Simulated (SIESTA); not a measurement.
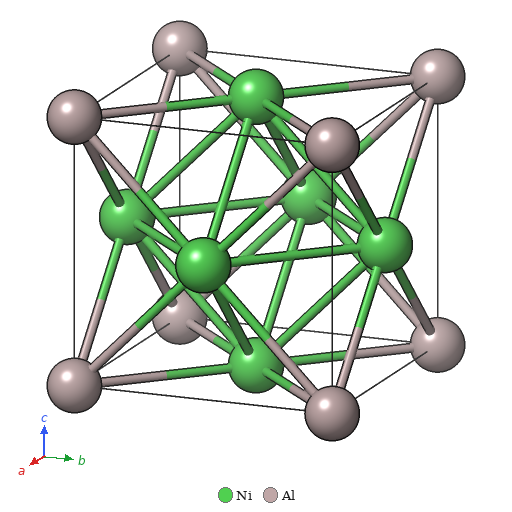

System: AlNi₃, space group Pm-3m (No. 221). The picture shows the conventional cell.

Starting cell:
```cif
data_structure
_symmetry_space_group_name_H-M 'P 1'
_symmetry_Int_Tables_number 1
_cell_length_a 3.5231
_cell_length_b 3.5231
_cell_length_c 3.5231
_cell_angle_alpha 90.000
_cell_angle_beta 90.000
_cell_angle_gamma 90.000
_cell_volume 43.73
loop_
_atom_site_label
_atom_site_type_symbol
_atom_site_fract_x
_atom_site_fract_y
_atom_site_fract_z
_atom_site_occupancy
Ni1 Ni 0.50000 0.50000 0.00000 1
Ni2 Ni 0.50000 0.00000 0.50000 1
Ni3 Ni 0.00000 0.50000 0.50000 1
Al1 Al 0.00000 0.00000 0.00000 1
```

How it was computed, with SIESTA 5.4.2: DFT in numerical atomic orbitals with pseudopotentials, collinear spins; energies at scaled volumes of the given cell, shape and fractions fixed, counted from the fit's minimum, third-order Birch-Murnaghan fit. Level: PBEsol, collinear spin.

| setting | value |
| --- | --- |
| k mesh | 8×8×8 |
| occupations | Fermi–Dirac |
| smearing width | 0.05 eV |
| potentials | PseudoDojo 0.4 standard, converted to PSML, two zetas on semicore shells |
| program settings | basis DZP, mesh cutoff 800 Ry |

Describe the result: the energy, pressure and cell moment against volume. The volume takes the values 10.28, 10.49, 10.71, 10.93, 11.15 Å³/atom.

A third-order Birch–Murnaghan fit gives V0 = 10.83 Å³/atom, B0 = 219 GPa and B′ = 4.2. The energy is 21.46 meV/atom at volume 10.28 Å³/atom and 6.00 meV/atom at 11.15 Å³/atom; the lowest computed point is at volume 10.93 Å³/atom (0.65 meV/atom), and no other minimum shows. The pressure falls from 12.47 GPa at volume 10.28 Å³/atom to −5.53 GPa at 11.15 Å³/atom, and changes sign near 10.83 Å³/atom. The cell moment rises from 0.57 μB at volume 10.28 Å³/atom to 0.66 μB at 11.15 Å³/atom.

| volume (Å³/atom) | energy (meV/atom) | pressure (GPa) | cell moment (μB) |
| --- | --- | --- | --- |
| 10.28 | 21.46 | 12.47 | 0.57 |
| 10.49 | 7.70 | 7.59 | 0.60 |
| 10.71 | 0.85 | 2.48 | 0.62 |
| 10.93 | 0.65 | −2.04 | 0.64 |
| 11.15 | 6.00 | −5.53 | 0.66 |

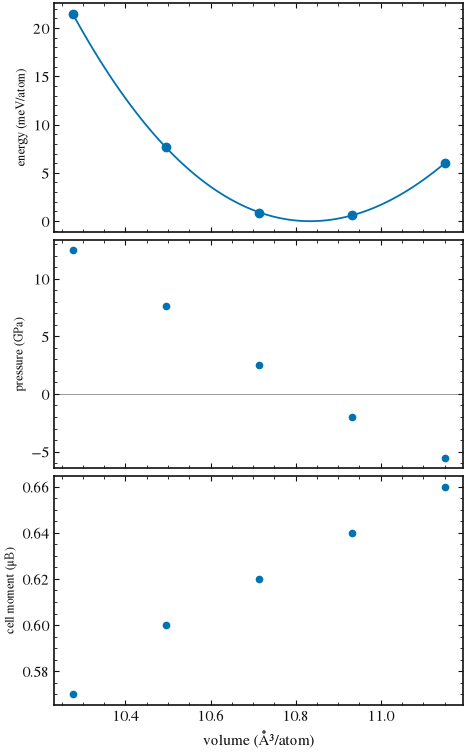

Caveats: mulliken charges mean little with such far-reaching orbitals; short basis over semicore shells.

The PBEsol equation of state behind this (4 atoms in its input) needed 32 min of wall time on one thread of Intel Xeon Platinum 8488C (Sapphire Rapids). The host was shared, so the time is rough.
